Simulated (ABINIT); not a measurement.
Run report: Ir, single-point calculation

- system: Ir (1 atom in the cell)
- method: Kohn-Sham DFT of a periodic cell, PBE, JTH PAW PBE v2.0, no spin polarisation (ABINIT 10.8.3)

The structure derives from an entry of the Crystallography Open Database.

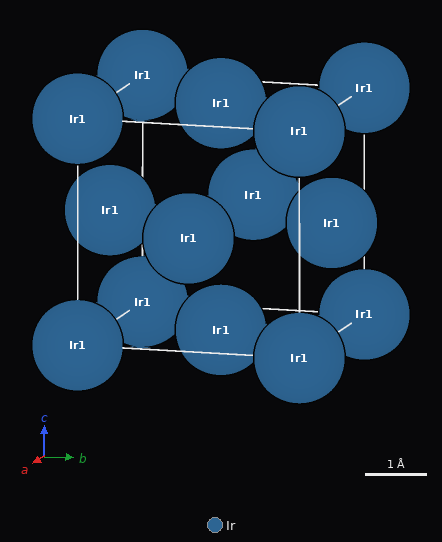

**Figure 1.** The structure (spheres-only view of the cell 4 times as large as that of the calculation, set on its symmetry axes, seen slightly off an axis; atoms are numbered from 1 in the order of the input).

Input file:
```
# Pseudopotentials
pp_dirpath "./"
pseudos "Ir.GGA_PBE-JTH.xml"

# Structure
structure "poscar:POSCAR"
natom 1

# Plane-wave basis
ecut 16.0
pawecutdg 32.0

# k points
kptopt 1
ngkpt 12 12 12
nshiftk 1
shiftk 0.0 0.0 0.0

# Exchange and correlation
ixc 11

# Bands and occupations
nband 12
occopt 3
tsmear 0.05 eV

# SCF cycle
nstep 100
tolvrs 1.0e-9

# Output
iomode 3
prtwf 0
prtden 0
prteig 0
prtebands 0
```

File POSCAR:
```
Ir
1.0
    0.0000000000      1.9156000000      1.9156000000
    1.9156000000      0.0000000000      1.9156000000
    1.9156000000      1.9156000000      0.0000000000
Ir
1
Direct
    0.0000000000      0.0000000000      0.0000000000  Ir
```

Launch command:
```bash
abinit run.abi > log 2>&1
```

Log:
```
.Version 10.8.3 of ABINIT
 Symmetries : space group Fm -3 m (#225); Bravais cF (face-center cubic)
================================================================================
 Values of the parameters that define the memory need of the present run
     intxc =       0    ionmov =       0      iscf =      17    lmnmax =      18
     lnmax =       6     mgfft =      20  mpssoang =       3    mqgrid =    3001
     natom =       1  nloc_mem =       2    nspden =       1   nspinor =       1
    nsppol =       1      nsym =      48    n1xccc =       1    ntypat =       1
    occopt =       3   xclevel =       2
       mpw =         303          nfft =        8000          nkpt =          72
 PAW method is used; the additional fine FFT grid is defined by:
   mgfftf=        30    nfftf =     27000
================================================================================
================================================================================

--------------------------------------------------------------------------------
------------- Echo of variables that govern the present computation ------------
--------------------------------------------------------------------------------
 -outvars: echo values of preprocessed input variables --------
            acell      1.0000000000E+00  1.0000000000E+00  1.0000000000E+00 Bohr
              amu      1.92220000E+02
             ecut      1.60000000E+01 Hartree
                       outvar_i_n : Printing only first  50 k-points.
              ixc          11
                       outvar_i_n : Printing only first  50 k-points.
         kptrlatt       12    0    0      0   12    0      0    0   12
          kptrlen      6.14327476E+01
            natom           1
            nband          12
            ngfft          20      20      20
          ngfftdg          30      30      30
             nkpt          72
            nstep         100
             nsym          48
           ntypat           1
                       prtocc : prtvol=0, do not print more k-points.
           occopt           3
        pawecutdg      3.20000000E+01 Hartree
         pawxcdev           0
           prtden           0
        prtebands           0
           prteig           0
            prtwf           0
            rprim      0.0000000000E+00  3.6199593668E+00  3.6199593668E+00
                       3.6199593668E+00  0.0000000000E+00  3.6199593668E+00
                       3.6199593668E+00  3.6199593668E+00  0.0000000000E+00
          spgroup         225
           tolvrs      1.00000000E-09
           tsmear      1.83746611E-03 Hartree
            typat      1
           useylm           1
                       outvars : Printing only first  50 k-points.
            znucl       77.00000

================================================================================

 chkinp: Checking input parameters for consistency.

================================================================================
== DATASET  1 ==================================================================

--- !DatasetInfo
iteration_state: {dtset: 1, }
dimensions: {natom: 1, nkpt: 72, mband: 12, nsppol: 1, nspinor: 1, nspden: 1, mpw: 303, }
cutoff_energies: {ecut:  16.0, pawecutdg:  32.0, }
electrons: {nelect:   1.50000000E+01, charge:   0.00000000E+00, occopt:   3.00000000E+00, tsmear:   1.83746611E-03, }
meta: {optdriver: 0, ionmov: 0, optcell: 0, iscf: 17, paral_kgb: 0, }
...

 Exchange-correlation functional for the present dataset will be:
  GGA: Perdew-Burke-Ernzerhof functional - ixc=11
  J.P.Perdew, K.Burke, M.Ernzerhof, PRL 77, 3865 (1996)

 Real(R)+Recip(G) space primitive vectors, cartesian coordinates (Bohr,Bohr^-1):
 R(1)=  0.0000000  3.6199594  3.6199594  G(1)= -0.1381231  0.1381231  0.1381231
 R(2)=  3.6199594  0.0000000  3.6199594  G(2)=  0.1381231 -0.1381231  0.1381231
 R(3)=  3.6199594  3.6199594  0.0000000  G(3)=  0.1381231  0.1381231 -0.1381231
 Unit cell volume ucvol=  9.4872661E+01 bohr^3
 Angles (23,13,12)=  6.00000000E+01  6.00000000E+01  6.00000000E+01 degrees

 Coarse grid specifications (used for wave-functions):

 getcut: wavevector=  0.0000  0.0000  0.0000  ngfft=  20  20  20
         ecut(hartree)=     16.000   => boxcut(ratio)=   2.16963

 Fine grid specifications (used for densities):

 getcut: wavevector=  0.0000  0.0000  0.0000  ngfft=  30  30  30
         ecut(hartree)=     32.000   => boxcut(ratio)=   2.30380

 getcut : COMMENT -
  Note that boxcut > 2.2 ; recall that boxcut=Gcut(box)/Gcut(sphere) = 2
  is sufficient for exact treatment of convolution.
  Such a large boxcut is a waste : you could raise ecut
  e.g. ecut=   42.459894 Hartrees makes boxcut=2

--- Pseudopotential description ------------------------------------------------
- pspini: atom type   1  psp file is ./Ir.GGA_PBE-JTH.xml
 Pseudopotential format is: paw10
 basis_size (lnmax)=  6 (lmn_size= 18), orbitals=   0   0   1   1   2   2
 Spheres core radius: rc_sph= 2.51065676
 Shapefunction is SIN type: shapef(r)=[sin(pi*r/rshp)/(pi*r/rshp)]**2
 Radius for shape functions =  2.20407242
 Compensation charge density is not taken into account in XC energy/potential

   5.25859805E+02                                ecore*ucvol(ha*bohr**3)
--------------------------------------------------------------------------------

================================================================================

--- !BeginCycle
iteration_state: {dtset: 1, }
solver: {iscf: 17, nstep: 100, nline: 4, wfoptalg: 10, }
tolerances: {tolvrs: 1.00E-09, }
...

     iter   Etot(hartree)      deltaE(h)  residm     nres2
 ETOT  1  -75.965136481166    -7.597E+01 2.476E+01 3.216E+00
 ETOT  2  -77.064537836691    -1.099E+00 1.545E-01 4.902E+00
 ETOT  3  -77.051157636769     1.338E-02 9.724E-02 1.365E+00
 ETOT  4  -77.047740070271     3.418E-03 1.700E-02 6.579E-02
 ETOT  5  -77.047894278396    -1.542E-04 3.436E-03 5.460E-04
 ETOT  6  -77.047904106832    -9.828E-06 1.987E-03 1.505E-05
 ETOT  7  -77.047904955893    -8.491E-07 4.554E-04 1.265E-05
 ETOT  8  -77.047904917982     3.791E-08 1.092E-04 7.276E-07
 ETOT  9  -77.047904916659     1.323E-09 8.059E-05 2.997E-07
 ETOT 10  -77.047904915682     9.771E-10 6.760E-05 2.101E-08
 ETOT 11  -77.047904915681     1.108E-12 3.634E-05 2.208E-09
 ETOT 12  -77.047904915690    -8.782E-12 5.333E-05 9.884E-11

 At SCF step   12       nres2   =  9.88E-11 < tolvrs=  1.00E-09 =>converged.

 Cartesian components of stress tensor (hartree/bohr^3)
  sigma(1 1)= -3.72261356E-04  sigma(3 2)=  0.00000000E+00
  sigma(2 2)= -3.72261356E-04  sigma(3 1)=  0.00000000E+00
  sigma(3 3)= -3.72261356E-04  sigma(2 1)=  0.00000000E+00

--- !ResultsGS
iteration_state: {dtset: 1, }
comment   : Summary of ground state results
lattice_vectors:
- [  0.0000000,   3.6199594,   3.6199594, ]
- [  3.6199594,   0.0000000,   3.6199594, ]
- [  3.6199594,   3.6199594,   0.0000000, ]
lattice_lengths: [   5.11940,    5.11940,    5.11940, ]
lattice_angles: [ 60.000,  60.000,  60.000, ] # degrees, (23, 13, 12)
lattice_volume:   9.4872661E+01
convergence: {deltae: -8.782E-12, res2:  9.884E-11, residm:  5.333E-05, diffor: null, }
etotal    :  -7.70479049E+01
entropy   :   0.00000000E+00
fermie    :   5.66954765E-01
cartesian_stress_tensor: # hartree/bohr^3
- [ -3.72261356E-04,   0.00000000E+00,   0.00000000E+00, ]
- [  0.00000000E+00,  -3.72261356E-04,   0.00000000E+00, ]
- [  0.00000000E+00,   0.00000000E+00,  -3.72261356E-04, ]
pressure_GPa:   1.0952E+01
xred      :
- [  0.0000E+00,   0.0000E+00,   0.0000E+00, Ir]
cartesian_forces: # hartree/bohr
- [ -0.00000000E+00,  -0.00000000E+00,  -0.00000000E+00, ]
force_length_stats: {min:   0.00000000E+00, max:   0.00000000E+00, mean:   0.00000000E+00, }
...

 Integrated electronic density in atomic spheres:
 ------------------------------------------------
 Atom  Sphere_radius  Integrated_density
    1        2.51066         13.62837154

================================================================================

 ----iterations are completed or convergence reached----

 Mean square residual over all n,k,spin=   13.501E-08; max=  53.329E-06
 reduced coordinates (array xred) for    1 atoms
       0.000000000000      0.000000000000      0.000000000000
 rms dE/dt=  0.0000E+00; max dE/dt=  0.0000E+00; dE/dt below (all hartree)
    1       0.000000000000      0.000000000000      0.000000000000

 cartesian coordinates (angstrom) at end:
    1      0.00000000000000     0.00000000000000     0.00000000000000

 cartesian forces (hartree/bohr) at end:
    1     -0.00000000000000    -0.00000000000000    -0.00000000000000
 frms,max,avg= 0.0000000E+00 0.0000000E+00   0.000E+00  0.000E+00  0.000E+00 h/b

 cartesian forces (eV/Angstrom) at end:
    1     -0.00000000000000    -0.00000000000000    -0.00000000000000
 frms,max,avg= 0.0000000E+00 0.0000000E+00   0.000E+00  0.000E+00  0.000E+00 e/A
 length scales=  1.000000000000  1.000000000000  1.000000000000 bohr
              =  0.529177210544  0.529177210544  0.529177210544 angstroms
 Fermi (or HOMO) energy (hartree) =   0.56695   Average Vxc (hartree)=  -0.48776
 Eigenvalues (hartree) for nkpt=  72  k points:
 kpt#   1, nband= 12, wtk=  0.00058, kpt=  0.0000  0.0000  0.0000 (reduced coord)
  -1.25054   -1.25054   -1.25054    0.15356    0.42154    0.42154    0.42154    0.52139
   0.52139    0.76237    1.06744    1.27305
      occupation numbers for kpt#   1
   2.00000    2.00000    2.00000    2.00000    2.00000    2.00000    2.00000    2.00000
   2.00000    0.00000    0.00000    0.00000
 prteigrs : prtvol=0 or 1, do not print more k-points.

--- !EnergyTerms
iteration_state     : {dtset: 1, }
comment             : Components of total free energy in Hartree
kinetic             :  9.63166501843387E+00
hartree             :  8.13727668786058E+00
xc                  : -3.62330938548284E+00
Ewald energy        : -7.12434769392642E+01
psp_core            :  5.54279598221438E+00
local_psp           : -3.29187241091370E+01
PAW spherical_terms :  7.42604053341379E+00
internal            : -7.70477322119615E+01
'-kT*entropy'       : -1.73322112710618E-04
total_energy        : -7.70479055340742E+01
total_energy_eV     : -2.09658031693155E+03
...

--- !EnergyTermsDC
iteration_state     : {dtset: 1, }
comment             : '"Double-counting" decomposition of free energy'
band_energy         : -3.88665599142885E+00
Ewald energy        : -7.12434769392642E+01
psp_core            :  5.54279598221438E+00
xc_dc               : -7.32159514411296E+00
PAW spherical_terms : -1.38799500985455E-01
internal            : -7.70477315935771E+01
'-kT*entropy'       : -1.73322112710618E-04
total_energy_dc     : -7.70479049156898E+01
total_energy_dc_eV  : -2.09658030010445E+03
...

--- !EnergyTermsWithPAWCore
iteration_state     : {dtset: 1, }
comment             : 'Components of total free energy, including PAW core contributions'
Total energy        : -1.78278896519530E+04
Total energy DC     : -1.78278896513346E+04
Total energy (eV)   : -4.85121591270020E+05
Total energy DC (eV): -4.85121591253192E+05
...

 Cartesian components of stress tensor (hartree/bohr^3)
  sigma(1 1)= -3.72261356E-04  sigma(3 2)=  0.00000000E+00
  sigma(2 2)= -3.72261356E-04  sigma(3 1)=  0.00000000E+00
  sigma(3 3)= -3.72261356E-04  sigma(2 1)=  0.00000000E+00

-Cartesian components of stress tensor (GPa)         [Pressure=  1.0952E+01 GPa]
- sigma(1 1)= -1.09523072E+01  sigma(3 2)=  0.00000000E+00
- sigma(2 2)= -1.09523072E+01  sigma(3 1)=  0.00000000E+00
- sigma(3 3)= -1.09523072E+01  sigma(2 1)=  0.00000000E+00

== END DATASET(S) ==============================================================
================================================================================

 -outvars: echo values of variables after computation  --------
            acell      1.0000000000E+00  1.0000000000E+00  1.0000000000E+00 Bohr
           etotal     -7.7047904916E+01
            fcart     -0.0000000000E+00 -0.0000000000E+00 -0.0000000000E+00
            rprim      0.0000000000E+00  3.6199593668E+00  3.6199593668E+00
                       3.6199593668E+00  0.0000000000E+00  3.6199593668E+00
                       3.6199593668E+00  3.6199593668E+00  0.0000000000E+00
           strten     -3.7226135611E-04 -3.7226135611E-04 -3.7226135611E-04
                       0.0000000000E+00  0.0000000000E+00  0.0000000000E+00
 Calculation completed.
```

Key numbers:

```csv
quantity,value
outcome,converged
space group (tolerance 0.01 Å),Fm-3m (225)
electrons treated,15
free energy,−2096.5803 eV
Fermi energy,15.428 eV
gap on the k-point mesh,none (metallic)
pressure,10.95 GPa
largest force (length of the vector),under 0.001 eV/Å
hardware,"1 thread of Arm Neoverse V2, 24 GiB of memory available, shared host"
wall time,8 s
peak memory,0.09 GiB
```

Notes:

Spin–orbit coupling is left out, which matters for Ir. The cell is under a pressure of 11.0 GPa at this level, so it is not at its volume of zero pressure.
